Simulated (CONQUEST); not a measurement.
**KCl: 7 runs along one coordinate**

System: KCl (4 atoms in the cell).
Method: Kohn-Sham DFT of a periodic cell, PBE, PseudoDojo NC PBE, no spin polarisation (CONQUEST 1.3).

The 7 runs differ only in the geometry, by an even scaling of the cell at fixed fractional positions. The structure derives from an entry of the Crystallography Open Database.

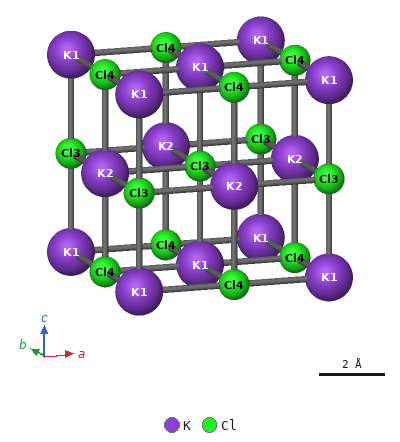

Figure 1. The structure of run 4 (ball-and-stick view of the cell 2 times as large as that of the calculation, set on its symmetry axes, seen slightly off an axis; atoms are numbered from 1 in the order of the input).

**Input of run 4**
```
IO.Title KCl
IO.Coordinates coords.dat
IO.FractionalAtomicCoords T
IO.Iprint 2
IO.Iprint_init 1
General.NumberOfSpecies 2
General.PseudopotentialType hamann
AtomMove.TypeOfRun static
AtomMove.FullStress T
Grid.PointsAlongX 48
Grid.PointsAlongY 48
Grid.PointsAlongZ 60
DM.SolutionMethod diagon
Diag.MPMesh T
Diag.GammaCentred T
Diag.MPMeshX 6
Diag.MPMeshY 6
Diag.MPMeshZ 4
Diag.kT 0.00183747
minE.SCTolerance 1e-6
SC.MaxIters 100
IO.AtomChargeOutput T
%block ChemicalSpeciesLabel
1 39.100 K
2 35.450 Cl
%endblock
```

Command:
```bash
Conquest
```

Lattice vectors (Å) and fractional positions of run 4:
```
   4.449781    0.000000    0.000000
   0.000000    4.449781    0.000000
   0.000000    0.000000    6.292940
K   0.000000  0.000000  0.000000
K   0.500000  0.500000  0.500000
Cl  0.000000  0.000000  0.500000
Cl  0.500000  0.500000  0.000000
```

Run 6 has the same physical settings and fractional positions; its lattice vectors (Å) are:
```
   4.508337    0.000000    0.000000
   0.000000    4.508337    0.000000
   0.000000    0.000000    6.375751
```

**Results, with one run withheld**

```tsv
run	volume per atom (Å³)	free energy per atom, from the lowest run given (meV)	pressure (GPa)	gap on the mesh (eV)
1	29.282	20.43	2.16	5.48
2	29.905	13.00	1.82	5.40
3	30.528	6.73	1.33	5.33
4	31.151	2.65	0.84	5.26
5	31.774	0.46	0.31	5.19
6	32.397	?	?	?
7	33.020	0.00	−0.19	5.05
```

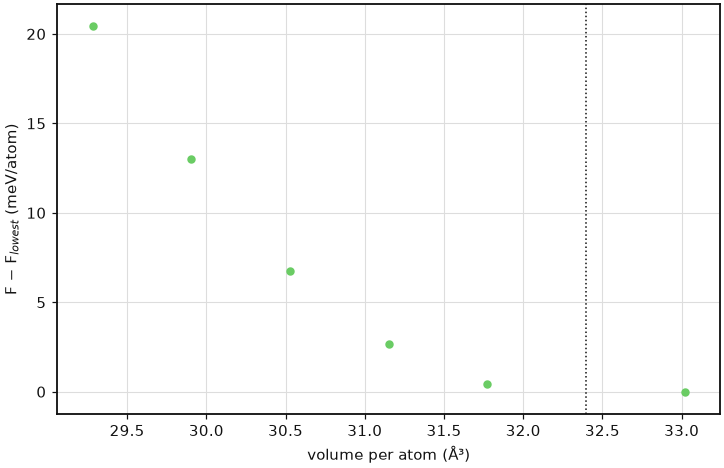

Figure 2. Free energy per atom of the runs given; the dotted line marks run 6.

Fit the runs given and predict run 6.

A cubic polynomial in V^(−2/3) (the Birch–Murnaghan form), fitted to the 6 runs given, misses them by at most 0.23 meV per atom. With x = V^(−2/3) − 0.10155 Å⁻², it reads F = 4.214 + 2894.4 x + 4.2088e+05 x² − 4.8065e+06 x³ (meV per atom). At run 6 it gives −0.58 meV per atom, and the run itself gives −0.32. The slope of the fit gives a pressure −dF/dV of 0.03 GPa there, and the run prints 0.11 GPa. The two needn't agree exactly: the fit is approximate, and the printed stress carries an error of its own. The fit has its minimum at 32.450 Å³ per atom, where V d²F/dV² gives 19.8 GPa: the bulk modulus at this level, since symmetry fixes the shape and the positions. The gap on the mesh goes, without turning, from 5.48 eV in run 1 to 5.05 eV in run 7; run 6 has 5.12 eV. These are gaps of this functional on this mesh, which can miss the band edges; they aren't the measured gap.

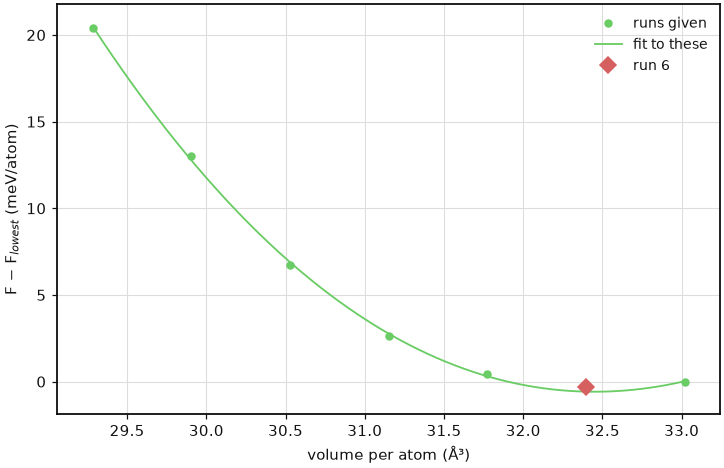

Figure 3. The fit and the withheld run.

**Some lines of the output (run 6)**
```
[...]
      Using Fermi-Dirac smearing
          DFT Total Energy                 :       -93.160889405632417 Ha
          DFT Total Energy                 :       -93.177998845686687 Ha
          DFT Total Energy                 :       -93.178218463432700 Ha
          DFT Total Energy                 :       -93.178253526753480 Ha
          DFT Total Energy                 :       -93.178254505844592 Ha
          DFT Total Energy                 :       -93.178254508747770 Ha
      |* DFT total energy        =       -93.178254508747770 Ha
    force: Average pressure:      0.11478400 GPa
```

Notes: With a small basis of atomic orbitals these values can differ much from converged plane-wave results.

Time and hardware: 7 timed runs behind this (PBE equation of state) took 57 to 71 s of wall time each (median 64 s), on one thread of Intel Xeon 6975P-C (Granite Rapids). The hosts were shared with other jobs, which can slow a run.
